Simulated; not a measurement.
## Geometry relaxation of RuAs$_{2}$ (part 1 of 2)

RuAs$_{2}$ (Pnnm, 6 atoms in the cell), computed with DFT, r2SCAN, plane waves, PAW, no spin polarisation.

The structure derives from a Materials Project entry. The geometry comes from this level: PBE. Figures and captions count atoms from 1; the log counts them from 0 in places.

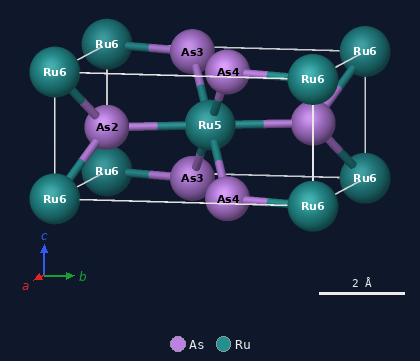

*The structure as given in the input (ball-and-stick view of the cell of the calculation, seen slightly off an axis; atoms are numbered from 1 in the order of the input). An atom can appear more than once, as a periodic image.*

**Results in brief**

```tsv
quantity	value
outcome	converged
space group (tolerance 0.01 Å)	Pnnm (58)
electrons treated	92
free energy	−31242.4426 eV
Fermi energy	15.018 eV
band gap	0.62 eV
pressure	0.00 GPa
final volume	101.15 Å³
largest force (length of the vector) at the end	under 0.001 eV/Å
final cell	a = 5.436 Å, b = 6.203 Å, c = 3.000 Å, α = 90.00°, β = 90.00°, γ = 90.00°
hardware	4 threads of Arm Neoverse V1, 24 GiB of memory available, shared host
wall time	51 s (CPU time 3.3 min)
peak memory	0.79 GiB
```

**Input file**
```yaml
crystal:
  lattice:
    - [5.4833102863, 0.0, 0.0]
    - [0.0, 6.239274565, 0.0]
    - [0.0, 0.0, 3.0096697239]
  atoms:
    - { symbol: As, position: [0.3290174177, 0.8653710767, 0.5] }
    - { symbol: As, position: [0.6709825823, 0.1346289233, 0.5] }
    - { symbol: As, position: [0.1709825823, 0.3653710767, 0.0] }
    - { symbol: As, position: [0.8290174177, 0.6346289233, 0.0] }
    - { symbol: Ru, position: [0.5, 0.5, 0.5] }
    - { symbol: Ru, position: [0.0, 0.0, 0.0] }
kpoints:
  mp_grid: { grid: [4, 4, 8] }
hamiltonian:
  xc: r2scan
scf:
  occupations: { method: fermi_dirac, width: 0.02 }
relax:
  f_tol: 0.005
  cell: {}
output:
  write_density: true
  write_potential: true
  elf: true
  volumetric_format: npy
```

Launched with:
```bash
dft run input.yaml --threads 4 --pin off --max-ram 5529MiB --backend cpu --events-out ev --progress --plain --runs-dir out
```

**The program's output**
```
Engine: dft, aarch64-unknown-linux-gnu
Pseudopotentials: kind: paw
Pseudopotential: As, paw, valence charge 15, recommended cutoff 500 eV (meta_gga), As.paw
Pseudopotential: Ru, paw, valence charge 16, recommended cutoff 500 eV (meta_gga), Ru.paw
Functional definition: r2SCAN
  parameter k0 = 0.174
  parameter k1 = 0.065
  parameter a1 = 4.9479
  exchange = r2scan_x(k0 = k0, k1 = k1, a1 = a1)
  correlation = r2scan_c
Crystal: 6 atoms, lattice volume = 102.966 Å³
Basis set: ecut = 500 eV, 2615 PW (Γ), exchange–correlation on 160×192×96 points (64 copies of the dense FFT grid, shifted against one another)
Bands: 56, of which v1, the nominal top of the filled ones, is band 46 counted from 1 (45 counted from 0)
Symmetry: 8 space group operations
Space group: Pnnm (ITA 58), of the structure as read, at distance tolerance 4.7e-5 Å
k-points: 45 of 128
Non-local potential: As, projectors of the file, l = 0: 2, l = 1: 2, l = 2: 3, l = 3: 1
Non-local potential: Ru, projectors of the file, l = 0: 3, l = 1: 2, l = 2: 2, l = 3: 1
PAW form: soft (Blöchl's): semilocal exchange-correlation on the pseudo side does not see the compensation charge
PAW frozen core: As, regenerated for the run's functional (the file was generated under x = pbe(κ = 0.804, μ = 0.2195149727645171), c = pbe(β = 0.06672455060314922))
PAW frozen core: Ru, regenerated for the run's functional (the file was generated under x = pbe(κ = 0.804, μ = 0.2195149727645171), c = pbe(β = 0.06672455060314922))
PAW one-centre angular grid: As, 590 points (default); XC on 160 Gauss nodes
PAW one-centre angular grid: Ru, 590 points (default); XC on 160 Gauss nodes
Initial density: superposition of atomic densities (neutral atoms: chi_scale 0, normalization atom), corrected by the library's trained network
Initial wavefunctions: pseudopotential atomic-orbital guess
Functional: x = r2scan, c = r2scan; τ floored in thin density (d = 2e-4 eV/Å³)
SCF iter   1: F=—  HF=-31242.352068 eV  |F-HF|=—  |Δ(HF+E_count)|=         —  Δρ=7.28e-3  dr2=2.24e-2  dr2_τ=6.39e-2  ethr=1.77e-3  ⟨swp⟩=6.1  Hψ=8504  notcnv=0  defer=1
preconditioner: auto → Resta (q_TF=auto, 2.678 Å⁻¹)  ε∞=6.9  [insulator: Δε(μ)=0.662 eV  Ē_g=9.022 eV  σ=0.020 eV  W_gap=1.00  n_scr=38 (ndim 8)  ℏωp=22.0 eV  f_vac=0.000  D(μ)=0.00/eV (n_scr^D=0)  ε∞_Penn≈6.9]
SCF iter   2: F=—  HF=-31242.419624 eV  |F-HF|=—  |Δ(HF+E_count)|=   6.76e-2  Δρ=4.37e-3  dr2=1.31e-2  dr2_τ=6.86e-4  ethr=2.43e-5  ⟨swp⟩=2.2  Hψ=5334  notcnv=0  defer=114
SCF iter   3: F=—  HF=-31242.420110 eV  |F-HF|=—  |Δ(HF+E_count)|=   4.86e-4  Δρ=2.53e-3  dr2=3.58e-3  dr2_τ=2.46e-4  ethr=1.42e-5  ⟨swp⟩=2.0  Hψ=2847  notcnv=0  defer=114
SCF iter   4: F=—  HF=-31242.421081 eV  |F-HF|=—  |Δ(HF+E_count)|=   9.71e-4  Δρ=6.33e-4  dr2=6.49e-4  dr2_τ=7.27e-5  ethr=3.89e-6  ⟨swp⟩=2.0  Hψ=4683  notcnv=0  defer=114
SCF iter   5: F=—  HF=-31242.421035 eV  |F-HF|=—  |Δ(HF+E_count)|=   4.58e-5  Δρ=2.35e-4  dr2=3.27e-5  dr2_τ=1.30e-6  ethr=7.05e-7  ⟨swp⟩=2.0  Hψ=4131  notcnv=0  defer=114
SCF iter   6: F=—  HF=-31242.421047 eV  |F-HF|=—  |Δ(HF+E_count)|=   1.19e-5  Δρ=4.19e-5  dr2=2.67e-6  dr2_τ=1.28e-7  ethr=3.55e-8  ⟨swp⟩=2.1  Hψ=4459  notcnv=0  defer=114
SCF iter   7: F=-31242.421047 eV  HF=-31242.421047 eV  |F-HF|=2.79e-9  |Δ(HF+E_count)|=   4.08e-7  Δρ=9.28e-6  dr2=7.00e-8  dr2_τ=4.80e-9  ethr=1.09e-10  ⟨swp⟩=6.8  Hψ=16087  notcnv=0
SCF 1 converged in 7 iterations: F = -31242.421047 eV  dr2 = 7.00e-8
  greatest PAW one-centre occupation: 0.999 electrons in one spin orbital (limit 2), on the As atom at site 3 (counted from 0), in its partial waves of l = 2
relax step   1: F+E_penalty+E_count = -31242.42104711 eV  Δ(F+E_penalty+E_count) = +0.000e0 eV  max|allowed force component| = 1.508e-1 eV/Å  Δτ_max = 0.0000 Å  P = -3.009 GPa  Ω = 102.966 Å³  (7 SCF iters, dr2 threshold 1.00e-7 eV, accepted)
Crystal: 6 atoms, lattice volume = 100.269 Å³
Basis set: ecut = 500 eV, 2555 PW (Γ), exchange–correlation on 160×192×96 points (64 copies of the dense FFT grid, shifted against one another)
Initial density: handed on by an earlier stage of this run
Initial wavefunctions: those handed on with the density
iter 1 solved again at ethr=3.72e-6 eV; its pass at ethr=3.10e-3 eV (dr2=3.42e-3 eV) is discarded
SCF iter   1: F=—  HF=-31242.392901 eV  |F-HF|=—  |Δ(HF+E_count)|=         —  Δρ=2.02e-3  dr2=3.47e-3  dr2_τ=3.62e-2  ethr=3.72e-6  ⟨swp⟩=2.1  Hψ=12745  notcnv=0
preconditioner: auto → Resta (q_TF=auto, 2.689 Å⁻¹)  ε∞=6.8  [insulator: Δε(μ)=0.630 eV  Ē_g=9.231 eV  σ=0.020 eV  W_gap=1.00  n_scr=38 (ndim 8)  ℏωp=22.2 eV  f_vac=0.000  D(μ)=0.00/eV (n_scr^D=0)  ε∞_Penn≈6.8]
SCF iter   2: F=—  HF=-31242.439013 eV  |F-HF|=—  |Δ(HF+E_count)|=   4.61e-2  Δρ=1.16e-3  dr2=1.21e-3  dr2_τ=1.64e-4  ethr=3.72e-6  ⟨swp⟩=2.3  Hψ=5063  notcnv=0
SCF iter   3: F=—  HF=-31242.439048 eV  |F-HF|=—  |Δ(HF+E_count)|=   3.51e-5  Δρ=6.92e-4  dr2=3.89e-4  dr2_τ=1.46e-5  ethr=1.32e-6  ⟨swp⟩=1.3  Hψ=2537  notcnv=0
SCF iter   4: F=—  HF=-31242.439130 eV  |F-HF|=—  |Δ(HF+E_count)|=   8.20e-5  Δρ=2.94e-4  dr2=7.35e-5  dr2_τ=3.46e-6  ethr=4.22e-7  ⟨swp⟩=2.2  Hψ=3220  notcnv=0
SCF iter   5: F=—  HF=-31242.439139 eV  |F-HF|=—  |Δ(HF+E_count)|=   8.92e-6  Δρ=1.18e-4  dr2=1.06e-5  dr2_τ=4.57e-7  ethr=7.99e-8  ⟨swp⟩=2.0  Hψ=3299  notcnv=0
SCF iter   6: F=—  HF=-31242.439141 eV  |F-HF|=—  |Δ(HF+E_count)|=   1.54e-6  Δρ=5.00e-5  dr2=1.63e-6  dr2_τ=9.92e-8  ethr=1.15e-8  ⟨swp⟩=3.0  Hψ=4750  notcnv=0
SCF iter   7: F=-31242.439141 eV  HF=-31242.439141 eV  |F-HF|=1.83e-8  |Δ(HF+E_count)|=   5.99e-8  Δρ=9.83e-6  dr2=6.14e-8  dr2_τ=3.95e-9  ethr=6.52e-10  ⟨swp⟩=8.8  Hψ=18642  notcnv=0
SCF 2 converged in 7 iterations: F = -31242.439141 eV  dr2 = 6.14e-8
relax step   2: F+E_penalty+E_count = -31242.43914079 eV  Δ(F+E_penalty+E_count) = -1.809e-2 eV  max|allowed force component| = 4.810e-2 eV/Å  Δτ_max = 0.0086 Å  P = +1.503 GPa  Ω = 100.269 Å³  energy of the carried Pulay correction = +8.625e-4 eV  (7 SCF iters, dr2 threshold 6.00e-7 eV, accepted)
Crystal: 6 atoms, lattice volume = 101.223 Å³
Basis set: ecut = 500 eV, 2583 PW (Γ), exchange–correlation on 160×192×96 points (64 copies of the dense FFT grid, shifted against one another)
iter 1 solved again at ethr=4.14e-7 eV; its pass at ethr=3.10e-3 eV (dr2=3.81e-4 eV) is discarded
SCF iter   1: F=—  HF=-31242.435892 eV  |F-HF|=—  |Δ(HF+E_count)|=         —  Δρ=6.61e-4  dr2=3.80e-4  dr2_τ=5.41e-3  ethr=4.14e-7  ⟨swp⟩=3.2  Hψ=12153  notcnv=0
preconditioner: auto → Resta (q_TF=auto, 2.685 Å⁻¹)  ε∞=6.9  [insulator: Δε(μ)=0.617 eV  Ē_g=9.141 eV  σ=0.020 eV  W_gap=1.00  n_scr=38 (ndim 8)  ℏωp=22.1 eV  f_vac=0.000  D(μ)=0.00/eV (n_scr^D=0)  ε∞_Penn≈6.9]
SCF iter   2: F=—  HF=-31242.442870 eV  |F-HF|=—  |Δ(HF+E_count)|=   6.98e-3  Δρ=3.89e-4  dr2=1.42e-4  dr2_τ=7.59e-6  ethr=4.13e-7  ⟨swp⟩=2.0  Hψ=5042  notcnv=0
SCF iter   3: F=—  HF=-31242.442880 eV  |F-HF|=—  |Δ(HF+E_count)|=   1.05e-5  Δρ=2.04e-4  dr2=4.09e-5  dr2_τ=2.24e-6  ethr=1.55e-7  ⟨swp⟩=1.9  Hψ=2718  notcnv=0
SCF iter   4: F=—  HF=-31242.442887 eV  |F-HF|=—  |Δ(HF+E_count)|=   7.15e-6  Δρ=8.02e-5  dr2=1.40e-5  dr2_τ=1.62e-6  ethr=4.45e-8  ⟨swp⟩=2.0  Hψ=3330  notcnv=0
SCF iter   5: F=—  HF=-31242.442886 eV  |F-HF|=—  |Δ(HF+E_count)|=   1.66e-6  Δρ=3.04e-5  dr2=6.49e-7  dr2_τ=4.42e-8  ethr=1.52e-8  ⟨swp⟩=2.0  Hψ=2847  notcnv=0
SCF iter   6: F=-31242.442886 eV  HF=-31242.442886 eV  |F-HF|=7.32e-8  |Δ(HF+E_count)|=   1.62e-7  Δρ=9.29e-6  dr2=8.95e-8  dr2_τ=2.16e-9  ethr=6.52e-10  ⟨swp⟩=8.2  Hψ=15794  notcnv=0
SCF 3 converged in 6 iterations: F = -31242.442886 eV  dr2 = 8.95e-8
  greatest PAW one-centre occupation: 0.999 electrons in one spin orbital (limit 2), on the As atom at site 1 (counted from 0), in its partial waves of l = 2
relax step   3: F+E_penalty+E_count = -31242.44288560 eV  Δ(F+E_penalty+E_count) = -3.745e-3 eV  max|allowed force component| = 1.391e-2 eV/Å  Δτ_max = 0.0013 Å  P = -0.055 GPa  Ω = 101.223 Å³  energy of the carried Pulay correction = +5.551e-4 eV  (6 SCF iters, dr2 threshold 6.00e-7 eV, accepted)
Crystal: 6 atoms, lattice volume = 101.166 Å³
iter 1 solved again at ethr=9.04e-8 eV; its pass at ethr=3.10e-3 eV (dr2=8.31e-5 eV) is discarded
SCF iter   1: F=—  HF=-31242.442772 eV  |F-HF|=—  |Δ(HF+E_count)|=         —  Δρ=3.39e-4  dr2=1.20e-4  dr2_τ=3.77e-4  ethr=9.04e-8  ⟨swp⟩=3.0  Hψ=10802  notcnv=0
preconditioner: auto → Resta (q_TF=auto, 2.685 Å⁻¹)  ε∞=6.9  [insulator: Δε(μ)=0.620 eV  Ē_g=9.148 eV  σ=0.020 eV  W_gap=1.00  n_scr=38 (ndim 8)  ℏωp=22.2 eV  f_vac=0.000  D(μ)=0.00/eV (n_scr^D=0)  ε∞_Penn≈6.9]
SCF iter   2: F=—  HF=-31242.443104 eV  |F-HF|=—  |Δ(HF+E_count)|=   3.32e-4  Δρ=1.65e-4  dr2=1.53e-5  dr2_τ=2.63e-6  ethr=9.04e-8  ⟨swp⟩=2.0  Hψ=4590  notcnv=0
SCF iter   3: F=—  HF=-31242.443105 eV  |F-HF|=—  |Δ(HF+E_count)|=   7.52e-7  Δρ=7.92e-5  dr2=5.06e-6  dr2_τ=2.40e-7  ethr=1.66e-8  ⟨swp⟩=2.3  Hψ=3744  notcnv=0
SCF iter   4: F=—  HF=-31242.443105 eV  |F-HF|=—  |Δ(HF+E_count)|=   4.20e-7  Δρ=2.04e-5  dr2=4.66e-7  dr2_τ=2.04e-8  ethr=5.50e-9  ⟨swp⟩=2.0  Hψ=3130  notcnv=0
SCF iter   5: F=-31242.443105 eV  HF=-31242.443105 eV  |F-HF|=5.68e-10  |Δ(HF+E_count)|=   3.70e-8  Δρ=6.56e-6  dr2=4.52e-8  dr2_τ=1.90e-9  ethr=2.64e-10  ⟨swp⟩=8.2  Hψ=14565  notcnv=0
SCF 4 converged in 5 iterations: F = -31242.443105 eV  dr2 = 4.52e-8
relax step   4: F+E_penalty+E_count = -31242.44310511 eV  Δ(F+E_penalty+E_count) = -2.195e-4 eV  max|allowed force component| = 3.139e-3 eV/Å  Δτ_max = 0.0011 Å  P = -0.047 GPa  Ω = 101.166 Å³  energy of the carried Pulay correction = +5.731e-4 eV  (5 SCF iters, dr2 threshold 2.43e-7 eV, accepted)
Crystal: 6 atoms, lattice volume = 101.150 Å³
iter 1 solved again at ethr=6.74e-9 eV; its pass at ethr=3.10e-3 eV (dr2=6.20e-6 eV) is discarded
SCF iter   1: F=—  HF=-31242.443120 eV  |F-HF|=—  |Δ(HF+E_count)|=         —  Δρ=9.08e-5  dr2=7.98e-6  dr2_τ=2.71e-5  ethr=6.74e-9  ⟨swp⟩=3.0  Hψ=10315  notcnv=0
preconditioner: auto → Resta (q_TF=auto, 2.686 Å⁻¹)  ε∞=6.9  [insulator: Δε(μ)=0.621 eV  Ē_g=9.150 eV  σ=0.020 eV  W_gap=1.00  n_scr=38 (ndim 8)  ℏωp=22.2 eV  f_vac=0.000  D(μ)=0.00/eV (n_scr^D=0)  ε∞_Penn≈6.9]
SCF iter   2: F=—  HF=-31242.443143 eV  |F-HF|=—  |Δ(HF+E_count)|=   2.28e-5  Δρ=4.24e-5  dr2=9.23e-7  dr2_τ=2.37e-7  ethr=6.74e-9  ⟨swp⟩=2.0  Hψ=4590  notcnv=0
SCF iter   3: F=—  HF=-31242.443143 eV  |F-HF|=—  |Δ(HF+E_count)|=   3.69e-8  Δρ=2.05e-5  dr2=2.77e-7  dr2_τ=1.70e-8  ethr=1.00e-9  ⟨swp⟩=2.3  Hψ=3511  notcnv=0
SCF iter   4: F=-31242.443143 eV  HF=-31242.443143 eV  |F-HF|=1.96e-10  |Δ(HF+E_count)|=   3.94e-8  Δρ=4.80e-6  dr2=2.09e-8  dr2_τ=1.10e-9  ethr=5.93e-11  ⟨swp⟩=6.2  Hψ=14976  notcnv=0
SCF 5 converged in 4 iterations: F = -31242.443143 eV  dr2 = 2.09e-8
relax step   5: F+E_penalty+E_count = -31242.44314273 eV  Δ(F+E_penalty+E_count) = -3.762e-5 eV  max|allowed force component| = 3.261e-4 eV/Å  Δτ_max = 0.0001 Å  P = +0.001 GPa  Ω = 101.150 Å³  energy of the carried Pulay correction = +5.783e-4 eV  (4 SCF iters, dr2 threshold 5.45e-8 eV, accepted)
Initial wavefunctions: pseudopotential atomic-orbital guess (no wavefunctions were taken with the density)
iter 1 solved again at ethr=5.70e-8 eV; its pass at ethr=3.10e-3 eV (dr2=5.24e-5 eV) is discarded
SCF iter   1: F=—  HF=-31242.442585 eV  |F-HF|=—  |Δ(HF+E_count)|=         —  Δρ=3.59e-5  dr2=2.04e-7  dr2_τ=1.68e-6  ethr=5.70e-8  ⟨swp⟩=3.4  Hψ=16047  notcnv=0
preconditioner: auto → Resta (q_TF=auto, 2.686 Å⁻¹)  ε∞=6.9  [insulator: Δε(μ)=0.620 eV  Ē_g=9.150 eV  σ=0.020 eV  W_gap=1.00  n_scr=38 (ndim 8)  ℏωp=22.2 eV  f_vac=0.000  D(μ)=0.00/eV (n_scr^D=0)  ε∞_Penn≈6.9]
SCF iter   2: F=—  HF=-31242.442584 eV  |F-HF|=—  |Δ(HF+E_count)|=   1.33e-6  Δρ=1.87e-5  dr2=6.20e-8  dr2_τ=3.98e-8  ethr=2.21e-10  ⟨swp⟩=2.2  Hψ=4216  notcnv=0
SCF iter   3: F=—  HF=-31242.442584 eV  |F-HF|=—  |Δ(HF+E_count)|=   7.50e-8  Δρ=5.58e-6  dr2=2.70e-8  dr2_τ=5.02e-9  ethr=6.74e-11  ⟨swp⟩=2.0  Hψ=3145  notcnv=0
SCF iter   4: F=—  HF=-31242.442584 eV  |F-HF|=—  |Δ(HF+E_count)|=  3.53e-10  Δρ=9.72e-7  dr2=6.16e-10  dr2_τ=1.06e-10  ethr=2.93e-11  ⟨swp⟩=2.0  Hψ=2958  notcnv=0
SCF iter   5: F=—  HF=-31242.442584 eV  |F-HF|=—  |Δ(HF+E_count)|=  3.86e-10  Δρ=4.21e-7  dr2=1.67e-10  dr2_τ=5.36e-12  ethr=1.00e-12  ⟨swp⟩=2.9  Hψ=4873  notcnv=0
SCF iter   6: F=-31242.442584 eV  HF=-31242.442584 eV  |F-HF|=1.82e-11  |Δ(HF+E_count)|=  7.64e-11  Δρ=1.28e-7  dr2=2.08e-11  dr2_τ=1.91e-12  ethr=1.00e-12  ⟨swp⟩=6.1  Hψ=11524  notcnv=0
SCF 6 converged in 6 iterations: F = -31242.442584 eV  dr2 = 2.08e-11
relax step   6: F+E_penalty+E_count = -31242.44258411 eV  Δ(F+E_penalty+E_count) = +5.586e-4 eV  max|allowed force component| = 2.865e-4 eV/Å  Δτ_max = 0.0000 Å  P = -0.002 GPa  Ω = 101.150 Å³  stress off target by 1.66e-2 GPa  SCF on the basis re-selected at this cell (its energy is not comparable with the rows above)  (6 SCF iters)
```

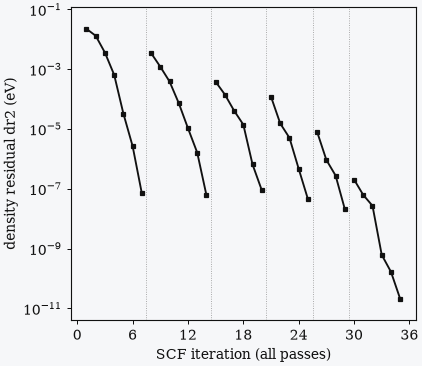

*Convergence of the self-consistent field: density residual dr2 against the SCF iteration. The dotted lines part the SCF passes of the relaxation: geometry steps, rejected trials and re-solves on a re-selected basis.*

The 6 passes take 4 to 7 iterations each, 35 in all.

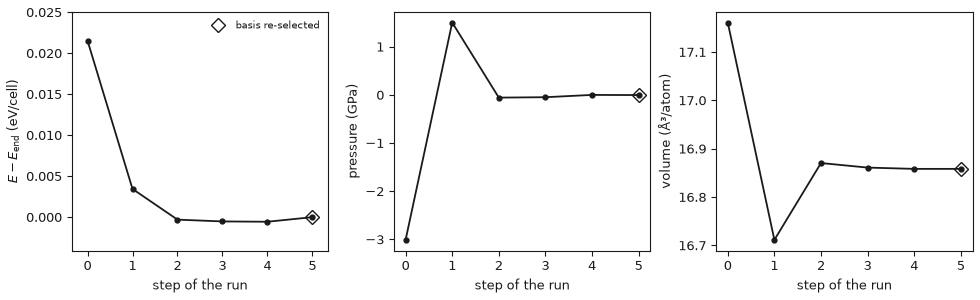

*Progress of the relaxation, step by step (the first geometry is step 0 here and step 1 in the log).*
